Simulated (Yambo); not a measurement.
System: zincblende GaP, space group F-43m, 2 atoms in the primitive cell; cubic a = 5.451 Å. Starting point: PBE, PseudoDojo 0.4 SR PBE stringent, no spin polarisation, no spin-orbit coupling, 4×4×4 k mesh, 1551 eV cutoff, fixed occupations (Yambo). Many-body step: HF with cutoff of exchange and Vxc 114 Ry.

In PBE the smallest gap over these k points is 1.66 eV, with direct gaps of 1.82 eV at Γ, 2.79 eV at L and 4.34 eV at X.

What does HF give?

Over the k points that were corrected, the smallest gap goes from 1.66 eV in PBE (Γ to X) to 7.29 eV in HF (Γ to X), a change of +5.63 eV (+340 %). Counted from the valence top, the lowest empty level moves by +6.42 eV at Γ, +6.05 eV at L and +5.63 eV at X; over the 8 points that were corrected the shifts run from +5.63 to +6.42 eV: a spread of 0.79 eV on a mean of 6.11 eV, so one scissor shift doesn't describe this level. The top filled level also moves against the valence top, by −1.02 eV at W. Down to 3.4 eV under the top, the filled levels drop by about 0.33 eV more for each eV of depth, so the valence band is stretched by about 33 %.

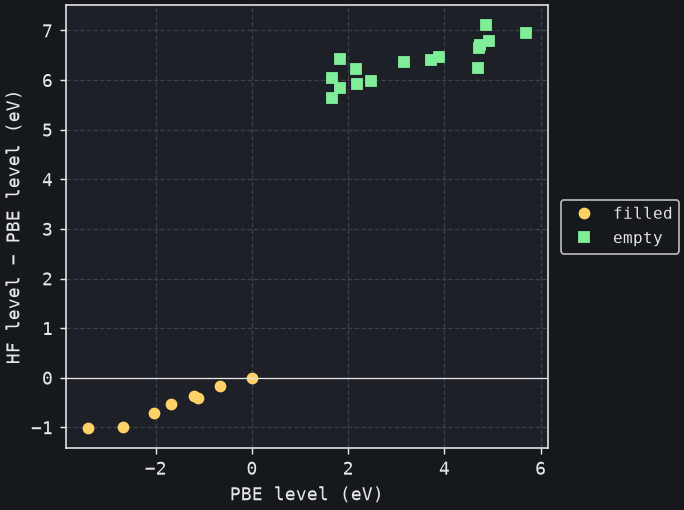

Change of each level from PBE to HF against its PBE energy, both sets counted from their own valence top.

| k point | PBE direct gap (eV) | HF direct gap (eV) |
| --- | --- | --- |
| Γ | 1.82 | 8.24 |
| L | 2.79 | 9.24 |
| X | 4.34 | 10.97 |

Hartree-Fock has no screening and overstates gaps by far. The k mesh is coarse (spacing up to 0.50 Å⁻¹), so the values aren't converged.

Cost: the Yambo run behind this (2 atoms in its input) took 15 s on one thread of Intel Xeon Platinum 8488C (Sapphire Rapids). The host was shared with other jobs, which can slow a run. The ground-state run before it isn't counted.
